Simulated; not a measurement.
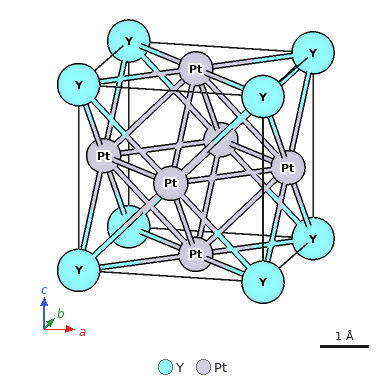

The figure gives a ball-and-stick picture of the atoms, viewed slightly off an axis. The frame is the conventional unit cell; atoms at its boundary are shown with their periodic copies. Cell: a = 4.06 Å, b = 4.06 Å, c = 4.06 Å, α = 90.00°, β = 90.00°, γ = 90.00°.

Starting structure: a structure as deposited in the Crystallography Open Database. Earlier steps of the study, as a rule a relaxation of our own, may have changed the cell and positions, so they can lie some per cent off the listed ones. It was run through an electronic-structure code as a DFT input.

What structure is drawn here?

Answer. It has the composition YPt$_{3}$. Its lattice is primitive cubic, its space group Pm-3m (No. 221). The structure is of the kind named Cu₃Au (L1₂) type. Counting shared atoms by their share gives 1 Y, 3 Pt, or 4 atoms. Y sits among twelve Pt in a cuboctahedral arrangement at about 2.9 Å. About every Pt there are eight Pt and four Y in a cuboctahedral arrangement (about 2.9 Å to Pt, 2.9 Å to Y). The bonds build a three-dimensional framework.

Setup: DFT PBEsol, scalar-relativistic, plane waves, PAW; a kinetic-energy cutoff of 420 eV, a 10×10×10 mesh of k-points, Gaussian smearing of 0.1 eV, no spin polarisation.

What is the band gap, if any?

Answer. No gap: in this calculation bands cross the Fermi level.

Predict the Bader charges.

Answer. Y +1.68 e; Pt -0.56 e.

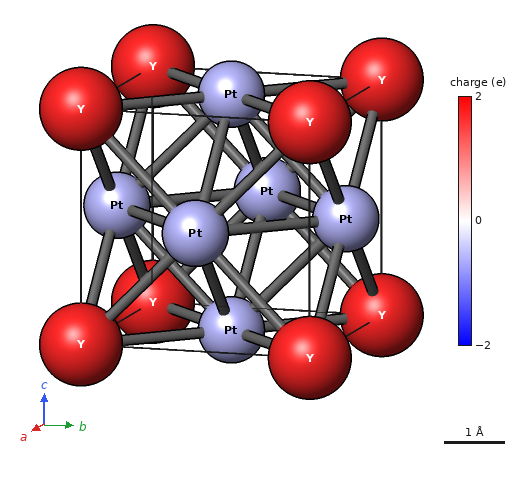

The atoms coloured by those charges. The run's cell of 4 atoms is drawn.

Are forces and stress small enough to call this relaxed?

Answer. Yes. All forces vanish to within 0.01 eV/Å. The pressure is 0.0 GPa, close to zero.

Run time: a run of the PBEsol single point behind this (4 atoms in its input) took 47 s of wall time on one thread of Arm Neoverse V1, with a peak memory of 0.46 GiB. Command: `dft run input.yaml --threads 1 --pin off --max-ram 2560MiB --backend cpu --events-out ev --progress --plain --runs-dir out`. The host was shared with other jobs. The program was a development build.
